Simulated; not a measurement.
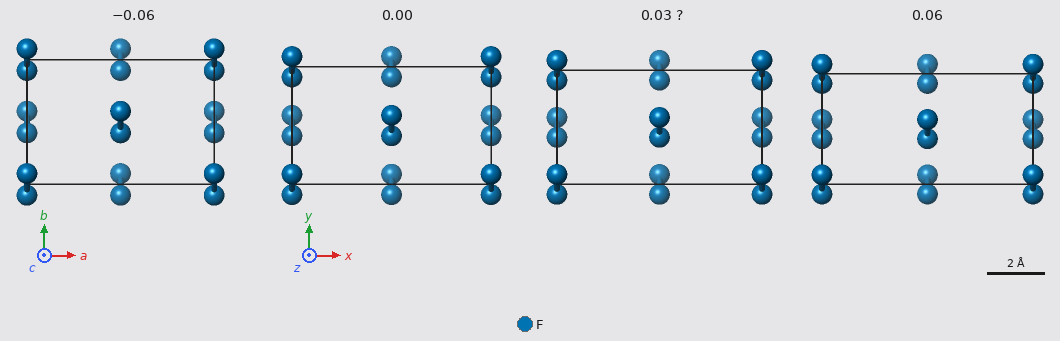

A scan of crystalline F (Cmce): the cell is strained along x and oppositely along y, with the atoms kept at their fractional coordinates. x, y and z are the Cartesian axes of the input. The picture is a ball-and-stick view of the conventional cell (2 times the calculation's cell), seen along the c axis. Lengths and directions refer to the drawn axes.

Theory: DFT PBEsol, scalar-relativistic, plane waves, PAW. (plane-wave cutoff 420 eV; k-point mesh 6 × 6 × 4; occupations gaussian; smearing width 0.05 eV; no spin polarisation). Energies (free energies at the smearing named) are counted from the cell as listed in its source, which wasn't relaxed.

| strain | energy change (meV/atom) |
| --- | --- |
| −0.0600 | 15.1 |
| −0.0450 | 10.5 |
| −0.0300 | 6.4 |
| −0.0150 | 3.0 |
| 0.0000 | 0.0 |
| 0.0150 | −2.5 |
| 0.0300 | ? |
| 0.0450 | −5.4 |
| 0.0525 | −5.9 |
| 0.0600 | −6.1 |

### Fill in the missing row.

A straight line between the two neighbours gives −4.0 meV/atom. A cubic through the four nearest rows (0.0000, 0.0150, 0.0450, 0.0525) gives, with Lagrange weights, (−0.1429)(0.0) + (0.6000)(−2.5) + (1.0000)(−5.4) + (−0.4571)(−5.9) = −4.2 meV/atom. The calculation gives −4.3 meV/atom, so the cubic is 0.1 meV/atom too high and the straight line 0.3 meV/atom too high, as the curve bends upwards here.

The whole profile:

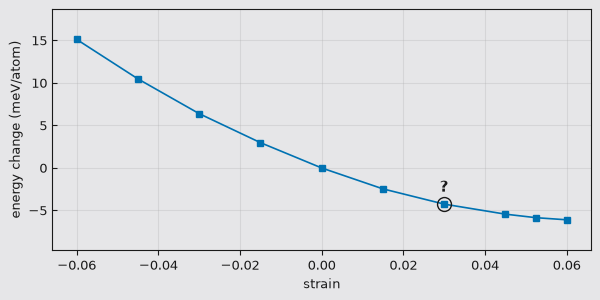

Timing: 10 of the runs behind this (PBEsol single point; inputs of 4 atoms) took 1.8 to 2 s of wall time each (median 1.9 s), on one thread (processor not recorded). The program was a development build.
